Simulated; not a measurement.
Run report: ZrSe$_{2}$, single-point calculation

System: ZrSe$_{2}$ (slab, 6 atoms in the cell).
Method: DFT, PBE, dispersion d3bj, plane waves, norm-conserving potentials.

The structure derives from an entry of the Crystallography Open Database.

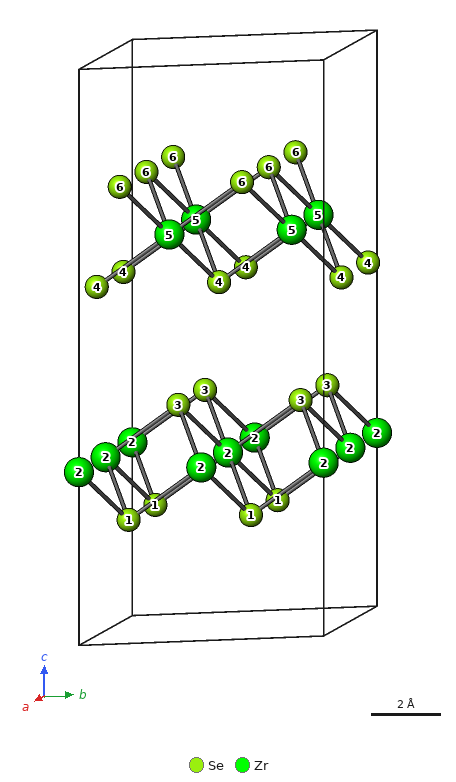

Fig. 1: The structure (ball-and-stick view of the 2 × 2 repeat of the cell, with the vacuum cut short, seen slightly off an axis; atoms are numbered from 1 in the order of the input). An atom can appear more than once, as a periodic image.

**Input file**
```yaml
crystal:
  lattice:
    - [3.7546299766, 0.0, 0.0]
    - [-1.8773149883, 3.2516049415, 0.0]
    - [0.0, 0.0, 23.8752162752]
  atoms:
    - { symbol: Se, position: [0.6666666667, 0.3333333333, 0.188479968] }
    - { symbol: Zr, position: [0.0, 0.0, 0.2552355547] }
    - { symbol: Se, position: [0.3333333333, 0.6666666667, 0.3219911413] }
    - { symbol: Se, position: [0.3333333333, 1.0, 0.4710997382] }
    - { symbol: Zr, position: [-0.3333333333, 0.6666666667, 0.5378553249] }
    - { symbol: Se, position: [0.0, 1.3333333333, 0.6046109115] }
  symmetry: { detect: false }
kpoints:
  mp_grid: { grid: [9, 9, 1] }
hamiltonian:
  xc: pbe
  pseudopotentials: { kind: nc }
  dispersion: d3bj
scf:
  occupations: { method: gaussian, width: 0.05 }
  algorithm: direct_min
output:
  forces: true
  eigenvalues: true
efield:
  axis: 3
  dipole_correction: true
  ramp_width: 0.04
```

Run as:
```bash
dft run input.yaml --threads 1 --pin off --max-ram 3072MiB --backend cpu --events-out ev --progress --plain --runs-dir out
```

**The program's output**
```
Engine: dft, aarch64-unknown-linux-gnu
Pseudopotentials: kind: nc
Pseudopotential: Se, nc, valence charge 16, recommended cutoff 1170.089609 eV (normal), Se.nc.paw
Pseudopotential: Zr, nc, valence charge 12, recommended cutoff 897.975746 eV (normal), Zr.nc.paw
Functional definition: PBE
  parameter kappa = 0.804
  parameter beta = 0.06672455060314922
  exchange = pbe_x(kappa = kappa, mu = beta*pi^2/3)
  correlation = pbe_c(beta = beta)
Error: memory limit exceeded: the `scf loop` phase needs 4.48 GiB against the run's memory maximum of 3.00 GiB; largest carriers: free-energy minimisation 2.81 GiB, wavefunctions 0.86 GiB, unmodelled-tail allowance 0.28 GiB, density mixer 0.11 GiB, ion tables 0.09 GiB; this run sums exchange and correlation above basis.xc_grid: 1 (its plan line states the level, which a resume's fixed deck keeps): xc box scratch, where this phase holds it, is freed by typing basis.xc_grid: 1 where that is served, the dense box, on which forces and the stress change with where the atoms sit on the grid; above 1 it holds sets of fields, each of the dense FFT grid's size, one where xc_sum_sets_ram_shed is told, and more where that grid is small for the threads, which a lower --threads can ease, or where more sets divide its points along the first axis more evenly among the threads; basis.xc_grid: 2 can take less where it holds more than four sets; beside a kernel that the sum folds it holds no such fields, which stand under nonlocal-correlation fold; on files that bring a core charge a lower level frees more under converged xc re-evaluation or converged xc re-evaluation excess, where this phase holds it, and far more under ion tables or, behind the SCF, source scf tables, which hold that charge on the exchange–correlation grid, the cube of the level in points for each point of the dense grid (where the key is left out runs that use forces, runs that use the stress, dielectric runs by a finite field, finite-displacement phonons, runs of phonons.displacement_patterns under a GGA or a meta-GGA, phonons by method: dfpt, dielectric runs by the response, runs on support functions, runs on PAW files under a meta-GGA or a hybrid on one, runs at kind: all_electron or under a hybrid on a GGA, runs under a text's formulas of a gradient, and runs on PAW files that evaluate rPW86 or Becke's exchange or LYP's correlation can take a finer level, which can go by the root key accuracy; a number is taken as typed; a frozen pass over a finer state takes that state's level too); a lower level also moves a phonon response's frequencies, a U that a linear-response series measures and a field's Born charges, by the response (dielectric, § Limitations, in the input reference) or by a finite field; with basis.ecutrho_ratio left out a phonons.method: dfpt run under a GGA can take a denser grid at level 1, and more memory; under checkpoint.post_process_only, output.atomic_orbital_hamiltonian's pass stands at its saved state's level: that level is lowered only in the run that saves the state, and a lower --threads takes less chiefly on a dense grid that is small for the threads; wavefunction blocks cannot be spilled: direct minimisation (scf.algorithm: direct_min) keeps further sets of wavefunction blocks in memory
with nothing else changed it takes a maximum of at least 4.49 GiB, with nothing to spare, and 4.94 GiB leaves up to a tenth: --max-ram 4.94GiB where that set the maximum, else more of the term that did, and with no share typed, where 4.94 GiB is over 0.88 of the host's memory or its container's limit, a share of 0.88 or more that holds the maximum too (--max-ram-frac F), where one does; The budget is ten elevenths of this run's memory maximum, which was set by `override`, `--max-ram`. Only more of that lifts it, as far as the next of its terms, where there is one: `probe`, the memory found free on the host or within its container's limit (plus what this process already holds); `hard-limit-fraction`, `--max-ram-frac`'s share of the host's memory or its container's limit, at most the whole. Or run on fewer --threads (every phase holds memory for each worker), or reduce the deck (k-points, bands, cutoff, basis.xc_grid; a resume cannot: its deck is fixed); --dry-run prints the memory plan (there is none under scf.eigensolver.kind: dense, nor of a phonons: deck that is refused for the q-mesh of its integrals; under relax.cell it leaves out what runs after the relaxation; the manual's page Python interface lists what else it leaves out, under The engine at run.memory_plan())
```

**Outcome**

```json
{"quantity": "outcome", "value": "refused by the program"}
{"quantity": "hardware", "value": "1 thread of Arm Neoverse V1, 24 GiB of memory available, shared host"}
```

Settings chosen away from the usual ones: crystal.symmetry set to {"detect": false}; scf.algorithm set to direct_min; hamiltonian.pseudopotentials set to {"kind": "nc"}; basis.ecutwfc removed. The program refused the input: “memory limit exceeded: the `scf loop` phase needs 4.48 GiB against the run's memory maximum of 3.00 GiB; largest carriers: free-energy minimisation 2.81 GiB, wavefunctions 0.86 GiB, unmodelled-tail allowance 0.28 GiB, density mixer 0.11 GiB, ion tables 0.09 GiB …”

The run behind this (6 atoms in its input) lasted 0.86 s of wall time on one thread of Arm Neoverse V1. The machine was shared, so the time is rough. The program was a development build.
